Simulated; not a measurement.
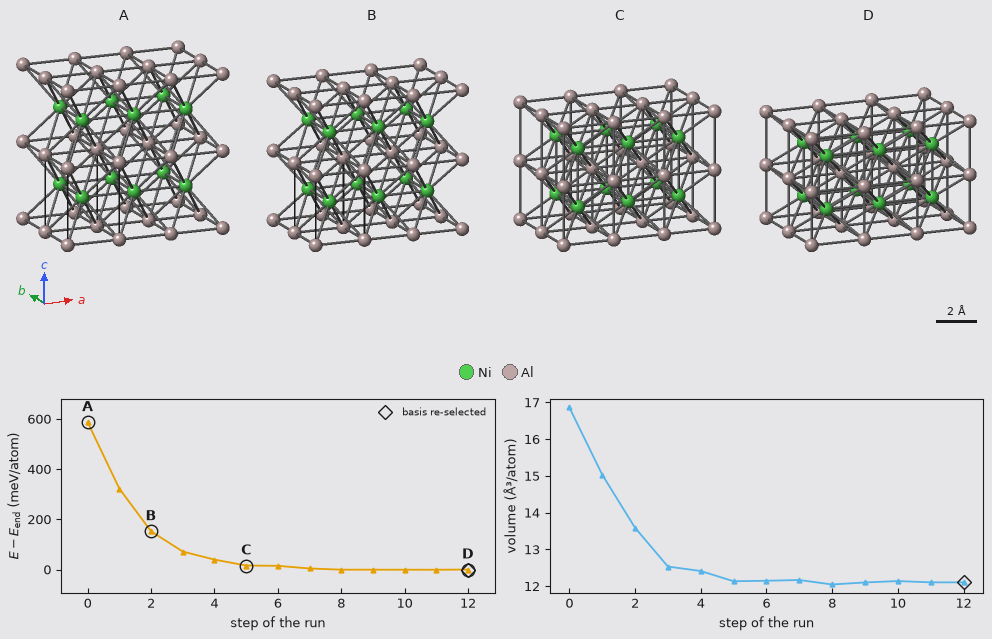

Frames of a relaxation of a crystal of AlNi (a generated structure, set up in P4/mmm) (coarse preliminary run), marked on the history of the run. Style: ball-and-stick. Shown: the cell of the calculation, repeated 3 × 2 × 2 with one cell outlined, slightly off an axis.

Case: Mg → Ni on all its sites, cell and atoms relaxed.

Level of theory: DFT PBE, scalar-relativistic, plane waves, PAW. Settings: plane-wave cutoff 420 eV; k-point mesh 8 × 8 × 6; occupations gaussian; smearing width 0.1 eV; collinear spin; cell and atoms relaxed; force threshold 0.05 eV/Å; at most 60 steps.

> What happens along the run?

Over 11 accepted moves (12 points after the start) the energy falls by 587 meV per atom. All forces vanish by symmetry, so only the cell relaxes. Pressure: −23.65 GPa at the start and 0.03 GPa at the end. At 1 point the geometry stayed and the basis and grid were re-selected for the new cell (energy shift of 0.6 meV per atom at most each time). The atoms keep their places relative to the cell (all moves are under 0.005 Å). Cell: a = b 2.876 → 2.934 Å (+2.0 %), c 4.076 → 2.814 Å (−31.0 %). Volume −28.2 %. Near-neighbour distances that change, for instance: Al–Al 4.076 → 2.814 Å, Ni–Ni 4.076 → 2.814 Å, Al–Ni 2.879 → 2.506 Å, Al–Al 2.876 → 2.934 Å. The space group stays P4/mmm (No. 123). The program noted that the starting moments weren't kept. Energy changes below include the shifts from bases selected anew. From step 0 to 2: volume −19.4 %, energy −434 meV per atom. From step 2 to 5: volume −10.7 %, energy −136 meV per atom. From step 5 to 12: volume −0.2 %, energy −16.1 meV per atom.

Timing: the PBE cell relaxation behind this (2 atoms in its input) took 72 s (wall time) on one thread (processor not recorded). Launch command: `dft run input.yaml --threads 1 --pin off --max-ram 1331MiB --backend cpu --events-out ev --progress --plain --runs-dir out`. The program was a development build.
